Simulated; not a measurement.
# What a change does: single-point calculation on Ni$_{2}$Si

System: Ni$_{2}$Si (6 atoms in the cell).
Method of run A: DFT PBEsol, scalar-relativistic, plane waves, PAW, no spin polarisation.

The structure derives from an entry of the Crystallography Open Database. Text and figures count atoms from 1; the logs count them from 0 in places.

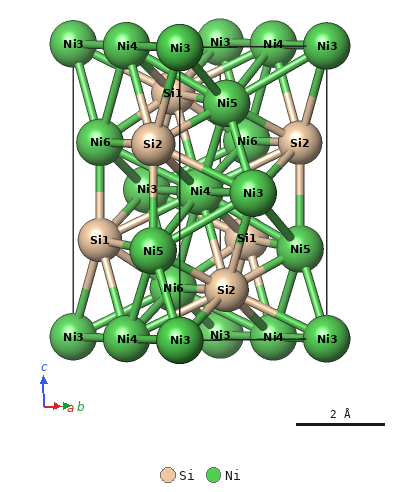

The structure as given in the input (ball-and-stick view of the cell 2 times as large as that of the calculation, set on its symmetry axes, seen at an oblique angle; atoms are numbered from 1 in the order of the input). Near neighbours in the crystal (not all of them lie inside the picture): Si has 11 Ni at 2.14 to 2.55 Å; Ni has 8 Ni at 2.38 to 2.64 Å and 6 Si at 2.55 Å; Ni has 6 Ni at 2.38 to 2.64 Å and 5 Si at 2.14 to 2.47 Å.

Input, run A:
```yaml
crystal:
  lattice:
    - [3.8684636537, 0.0, 0.0]
    - [-1.9342318269, 3.3501877977, 0.0]
    - [0.0, 0.0, 4.9169852589]
  atoms:
    - { symbol: Si, position: [0.3333333333, 0.6666666667, 0.75] }
    - { symbol: Si, position: [0.6666666667, 0.3333333333, 0.25] }
    - { symbol: Ni, position: [0.0, 0.0, 0.0] }
    - { symbol: Ni, position: [0.0, 0.0, 0.5] }
    - { symbol: Ni, position: [0.3930314793, 0.6965157396, 0.25] }
    - { symbol: Ni, position: [0.6666666667, 0.3333333333, 0.75] }
basis:
  ecutwfc: 420
kpoints:
  mp_grid: { grid: [12, 12, 10] }
hamiltonian:
  xc: pbesol
scf:
  occupations: { method: gaussian, width: 0.15 }
output:
  forces: true
  stress: true
  eigenvalues: true
```

Command:
```bash
dft run input.yaml --threads 1 --pin off --max-ram 2560MiB --backend cpu --events-out ev --progress --plain --runs-dir out
```

Hardware: 1 thread of Arm Neoverse V2, 24 GiB of memory available, shared host.

Output, shortened to warnings, some set-up lines, iterations and results (run A):
```
Basis set: ecut = 420 eV, 1253 PW (Γ), exchange–correlation on 54×54×72 points (8 copies of the dense FFT grid, shifted against one another)
Symmetry: 4 space group operations
k-points: 258 of 1440 (time reversal used)
Initial density: superposition of atomic densities (neutral atoms: chi_scale 0, normalization atom), corrected by the library's trained network
[...]
SCF iter   1: F=—  HF=-24466.124661 eV  |F-HF|=—  |Δ(HF+E_count)|=         —  Δρ=2.05e-2  dr2=1.39e-1  ethr=1.77e-3  ⟨swp⟩=5.9  Hψ=45326  notcnv=0
SCF iter   2: F=—  HF=-24466.101453 eV  |F-HF|=—  |Δ(HF+E_count)|=   2.32e-2  Δρ=4.66e-3  dr2=7.41e-3  ethr=1.73e-4  ⟨swp⟩=2.4  Hψ=23204  notcnv=0  defer=498
SCF iter   3: F=—  HF=-24466.100207 eV  |F-HF|=—  |Δ(HF+E_count)|=   1.25e-3  Δρ=1.61e-3  dr2=1.07e-3  ethr=9.27e-6  ⟨swp⟩=1.5  Hψ=12854  notcnv=0  defer=498
SCF iter   4: F=—  HF=-24466.099906 eV  |F-HF|=—  |Δ(HF+E_count)|=   3.00e-4  Δρ=4.07e-4  dr2=9.51e-5  ethr=1.34e-6  ⟨swp⟩=2.0  Hψ=17098  notcnv=0  defer=498
SCF iter   5: F=—  HF=-24466.099916 eV  |F-HF|=—  |Δ(HF+E_count)|=   1.00e-5  Δρ=1.49e-4  dr2=1.31e-5  ethr=1.19e-7  ⟨swp⟩=2.1  Hψ=15076  notcnv=0  defer=498
SCF iter   6: F=—  HF=-24466.099914 eV  |F-HF|=—  |Δ(HF+E_count)|=   2.31e-6  Δρ=4.44e-5  dr2=8.49e-7  ethr=1.64e-8  ⟨swp⟩=2.0  Hψ=17774  notcnv=0  defer=498
SCF iter   7: F=-24466.099914 eV  HF=-24466.099914 eV  |F-HF|=7.14e-8  |Δ(HF+E_count)|=   9.19e-8  Δρ=1.41e-5  dr2=7.62e-8  ethr=1.25e-10  ⟨swp⟩=9.2  Hψ=61419  notcnv=0
SCF 1 converged in 7 iterations: F = -24466.099914 eV  dr2 = 7.62e-8
SCF converged after 7 iterations
Free energy (F): -24466.099914 eV
Harris-Foulkes:  -24466.099914 eV  (|F-HF|=7.14e-8)
Internal energy: -24466.061401 eV  (E = F + TS)
E sigma→0 (E₀):  -24466.080658 eV
Entropy (-TS):   -0.038513 eV (-6.419 meV/atom)
Fermi energy:    17.657434 eV
--- Per-component energies (eV) ---
  E_band       = -1107.641455
  E_kinetic    = 1233.888921
  E_local      = -15820.907632  (includes V_loc(G=0)·N_el)
  E_nonlocal   = 2601.985573
  E_hartree    = 6766.232276
  E_xc         = -455.592758
  E_vxc        = -542.059217  (∫ρ·V_xc dr)
  E_paw        = -7385.126114  (= ΣΔE_a)
  E_vpaw       = -2113.019077  (= ΣTr[D̂ρ^β])
  E_aug_tail   = 0.002067  (compensation charges beyond the density's cutoff)
  E_ewald      = -11407.396010
  E_core_change = 0.852277  (= ΣΔE_core)
  E_smearing   = -0.038513  (= −TS)
  E_closure    = -0.000000  (closes the sum)
  Σ components = -24466.099914   (vs F -24466.099914, Δ=0.00e0)
--- Forces (eV/Å), atoms counted from 1 ---
  atom   1  Si    -0.04855957    -0.02803588    -0.00000000
  atom   2  Si     1.28933196     0.74439616    -0.00000000
  atom   3  Ni     0.57792663     0.33366610    -0.13450181
  atom   4  Ni     0.57792663     0.33366610     0.13450181
  atom   5  Ni    -2.33126438    -1.34595612     0.00000000
  atom   6  Ni    -0.06533246    -0.03771971     0.00000000
  max |Σ_I F_I| component: 2.88e-5 eV/Å
--- Stress (GPa, compression-positive) ---
        2.606017      -0.614374       0.000000
       -0.614374       3.315435      -0.000000
        0.000000      -0.000000       0.524067
  P = ⅓ Tr σ = 2.1485 GPa (21.485 kbar)
```

Run B used a changed input.

The two runs side by side:

| quantity | run A | run B |
| --- | --- | --- |
| outcome | converged | converged |
| free energy per atom (eV) | −4077.6833 | −4077.7118 |
| energy per atom, smearing taken to zero (eV) | −4077.6801 | −4077.7085 |
| gap on the mesh (eV) | 0.00 | 0.00 |
| pressure (GPa) | 2.15 | 0.79 |
| largest force (eV/Å) | 2.692 | 1.593 |
| SCF iterations | 7 | 7 |
| irreducible k-points | 258 | 258 |
| plane waves at Γ | 1253 | 1253 |
| wall time (shared host) | 58 s | 61 s |

What was changed in the input?

The change (lines with − go, lines with + come):
```diff
-    - { symbol: Ni, position: [0.3930314793, 0.6965157396, 0.25] }
+    - { symbol: Ni, position: [0.3691522209, 0.6845761104, 0.25] }
```

With the same functional and potentials, run B lies 28.5 meV per atom lower. The pressure goes from 2.15 to 0.79 GPa. The largest force goes from 2.692 to 1.593 eV/Å. The number of SCF iterations is the same.

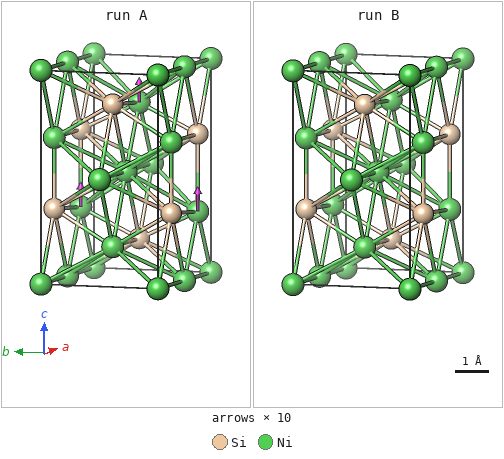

The two input geometries at one scale (ball-and-stick view of the cell 2 times as large as that of the calculation, set on its symmetry axes, seen at an oblique angle). The pink arrows on the first give the shifts of the atoms relative to the cell, magnified 10 times. The largest move is that of a Ni atom, 0.080 Å. Si stays in place. The cell doesn't change. Among the contacts that change: Ni–Si 2.433 → 2.353 Å, Ni–Ni 2.376 → 2.445 Å, Ni–Ni 2.643 → 2.604 Å, Ni–Si 2.140 → 2.176 Å.

Output, shortened to warnings, some set-up lines, iterations and results (run B):
```
Basis set: ecut = 420 eV, 1253 PW (Γ), exchange–correlation on 54×54×72 points (8 copies of the dense FFT grid, shifted against one another)
Symmetry: 4 space group operations
k-points: 258 of 1440 (time reversal used)
Initial density: superposition of atomic densities (neutral atoms: chi_scale 0, normalization atom), corrected by the library's trained network
[...]
SCF iter   1: F=—  HF=-24466.296003 eV  |F-HF|=—  |Δ(HF+E_count)|=         —  Δρ=2.08e-2  dr2=1.45e-1  ethr=1.77e-3  ⟨swp⟩=5.8  Hψ=45216  notcnv=0
SCF iter   2: F=—  HF=-24466.272396 eV  |F-HF|=—  |Δ(HF+E_count)|=   2.36e-2  Δρ=4.71e-3  dr2=7.87e-3  ethr=1.81e-4  ⟨swp⟩=2.5  Hψ=23076  notcnv=0  defer=526
SCF iter   3: F=—  HF=-24466.271133 eV  |F-HF|=—  |Δ(HF+E_count)|=   1.26e-3  Δρ=1.60e-3  dr2=1.11e-3  ethr=9.83e-6  ⟨swp⟩=1.5  Hψ=13058  notcnv=0  defer=526
SCF iter   4: F=—  HF=-24466.270830 eV  |F-HF|=—  |Δ(HF+E_count)|=   3.04e-4  Δρ=4.02e-4  dr2=9.23e-5  ethr=1.38e-6  ⟨swp⟩=2.0  Hψ=17210  notcnv=0  defer=526
SCF iter   5: F=—  HF=-24466.270841 eV  |F-HF|=—  |Δ(HF+E_count)|=   1.17e-5  Δρ=1.25e-4  dr2=1.05e-5  ethr=1.15e-7  ⟨swp⟩=2.0  Hψ=14666  notcnv=0  defer=526
SCF iter   6: F=—  HF=-24466.270839 eV  |F-HF|=—  |Δ(HF+E_count)|=   1.93e-6  Δρ=3.76e-5  dr2=5.48e-7  ethr=1.32e-8  ⟨swp⟩=2.0  Hψ=17777  notcnv=0  defer=526
SCF iter   7: F=-24466.270839 eV  HF=-24466.270839 eV  |F-HF|=6.80e-8  |Δ(HF+E_count)|=   1.11e-7  Δρ=1.34e-5  dr2=7.09e-8  ethr=1.25e-10  ⟨swp⟩=9.2  Hψ=57927  notcnv=0
SCF 1 converged in 7 iterations: F = -24466.270839 eV  dr2 = 7.09e-8
SCF converged after 7 iterations
Free energy (F): -24466.270839 eV
Harris-Foulkes:  -24466.270839 eV  (|F-HF|=6.80e-8)
Internal energy: -24466.231580 eV  (E = F + TS)
E sigma→0 (E₀):  -24466.251210 eV
Entropy (-TS):   -0.039259 eV (-6.543 meV/atom)
Fermi energy:    17.654664 eV
--- Per-component energies (eV) ---
  E_band       = -1107.148686
  E_kinetic    = 1233.377875
  E_local      = -15792.265900  (includes V_loc(G=0)·N_el)
  E_nonlocal   = 2601.693452
  E_hartree    = 6752.410662
  E_xc         = -455.438893
  E_vxc        = -541.863314  (∫ρ·V_xc dr)
  E_paw        = -7385.049275  (= ΣΔE_a)
  E_vpaw       = -2112.914673  (= ΣTr[D̂ρ^β])
  E_aug_tail   = 0.002018  (compensation charges beyond the density's cutoff)
  E_ewald      = -11421.813795
  E_core_change = 0.852277  (= ΣΔE_core)
  E_smearing   = -0.039259  (= −TS)
  E_closure    = -0.000000  (closes the sum)
  Σ components = -24466.270839   (vs F -24466.270839, Δ=0.00e0)
--- Forces (eV/Å), atoms counted from 1 ---
  atom   1  Si    -0.03067249    -0.01770877    -0.00000000
  atom   2  Si     0.85541836     0.49387602    -0.00000000
  atom   3  Ni     0.29988301     0.17313753    -0.04390659
  atom   4  Ni     0.29988301     0.17313753     0.04390659
  atom   5  Ni    -1.37921887    -0.79629239     0.00000000
  atom   6  Ni    -0.04527545    -0.02613979     0.00000000
  max |Σ_I F_I| component: 1.76e-5 eV/Å
--- Stress (GPa, compression-positive) ---
        0.808919      -0.515086       0.000000
       -0.515086       1.403689      -0.000000
        0.000000      -0.000000       0.159410
  P = ⅓ Tr σ = 0.7907 GPa (7.907 kbar)
```

For both runs: The run has no spin polarisation, so a magnetic state may lie lower.
